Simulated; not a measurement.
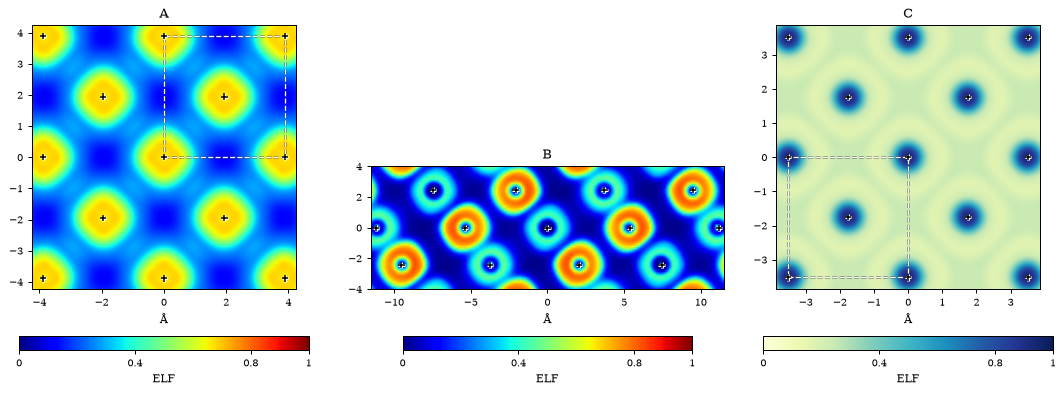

The ELF of 3 systems, each on a plane through atoms (crosses mark nuclei in the plane).

Computed with DFT LDA, scalar-relativistic, plane waves, PAW.

System 1: Pt, the (010) plane of the conventional cell. Space group Fm-3m.

```
Pt
1.0
     3.89323    0.00000    0.00000
     0.00000    3.89323    0.00000
     0.00000    0.00000    3.89323
Pt
4
Direct
  0.00000 0.00000 0.00000
  0.50000 0.50000 0.00000
  0.50000 0.00000 0.50000
  0.00000 0.50000 0.50000
```

System 2: Cu, the (010) plane of the conventional cell. Space group Fm-3m; a generated structure, not necessarily the stable one; computed without spin polarisation.

```
Cu
1.0
     3.51854    0.00000    0.00000
     0.00000    3.51854    0.00000
     0.00000    0.00000    3.51854
Cu
4
Cartesian
  0.0000 0.0000 0.0000
  1.7593 1.7593 0.0000
  1.7593 0.0000 1.7593
  0.0000 1.7593 1.7593
```

System 3: TlBiSe2, the (110) plane of the conventional cell. Space group R-3m; a generated structure, not necessarily the stable one.

```
Tl Bi Se
1.0
     4.24000    0.00000    0.00000
    -2.12000    3.67195    0.00000
     0.00000    0.00000   22.33000
Tl Bi Se
3 3 6
Cartesian
  0.0000 2.4480 3.7217
  0.0000 0.0000 11.1650
  2.1200 1.2240 18.6083
  0.0000 0.0000 0.0000
  2.1200 1.2240 7.4433
  0.0000 2.4480 14.8867
  0.0000 0.0000 5.7955
  2.1200 1.2240 13.2390
  0.0000 2.4480 20.6823
  2.1200 1.2240 1.6477
  0.0000 2.4480 9.0910
  0.0000 0.0000 16.5345
```

### Match each panel to its system.

Panel A is system 1, Pt: the plane holds Pt. Pt–Pt (2.75 Å): the ELF is about 0.30 at the midpoint (no localised pair shows between them). Panel B is system 3, TlBiSe2: the plane holds Tl, Bi and Se. Bi–Se (2.95 Å): the ELF is about 0.40 at the midpoint. Panel C is system 2, Cu: the plane holds Cu. Cu–Cu (2.49 Å): the ELF is about 0.20 at the midpoint (no shared electron pair shows on this line).

Wall-clock times: LDA cell relaxation (2 runs), 3.4 to 7.6 s each on 1 to 8 threads; LDA relaxation (4 atoms), 11 s on 8 threads. They ran on various AMD EPYC and Intel Xeon processors. Launch command of the longest: `dft run input.yaml --threads 8 --pin off --max-ram 20480MiB --backend cpu --events-out ev --progress --plain --runs-dir out`. The times give a sense of scale, and aren't a controlled comparison. The hosts were shared with other jobs. The program was a development build.
